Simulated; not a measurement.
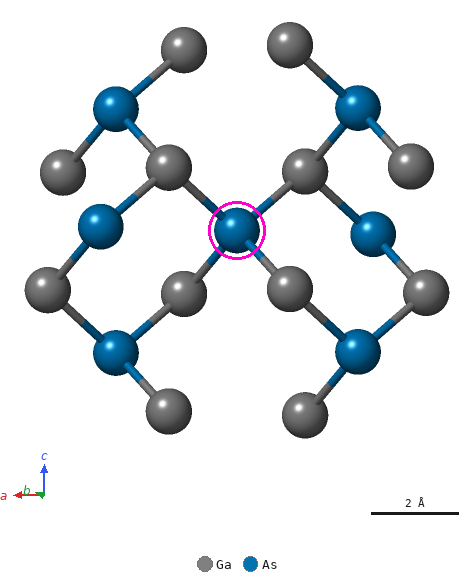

Perfect GaAs. Style: ball-and-stick. Shown: the atoms within 5.4 Å of one point, in a slice 5.0 Å thick across the line of sight, from a free direction.

All numbers below come from DFT PBEsol, scalar-relativistic, plane waves, PAW. Set-up: plane-wave cutoff 420 eV; k-point mesh 3 × 3 × 3; occupations gaussian; smearing width 0.02 eV; collinear spin. The cell is small and the k-mesh coarse, so the numbers are rough. A uniform background neutralises the charged cell. The axes drawn are those of the host's conventional cell.

An arsenic atom is replaced by nitrogen at the ringed place, in charge state −1. The supercell has 32 sites, and the atoms are relaxed at the host's cell.

How do the neighbours respond?

Answer. In the host the As atom has 4 Ga at 2.45 Å; the N atom ends with 4 Ga at 2.06 Å. Of the host's atoms, a gallium atom moves furthest from its site, by 0.39 Å.

The relaxed defect, seen from the same direction:

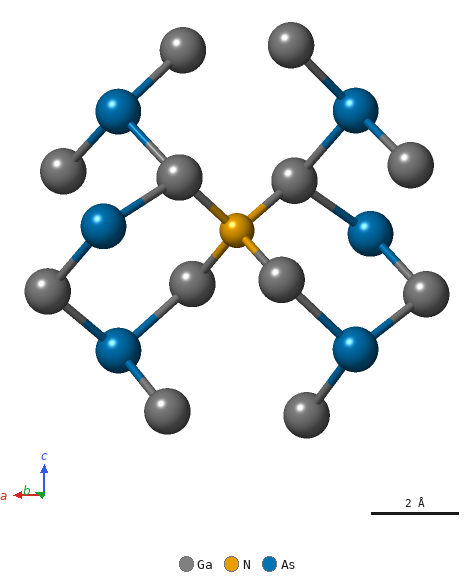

Wall times with 32 atoms in the input, where recorded: PBEsol single point, 47 s; PBEsol relaxation, 4.2 min. They ran on 4 threads of Arm Neoverse V1. The times give a sense of scale, and aren't a controlled comparison. The machines were shared, and the program was a development build.
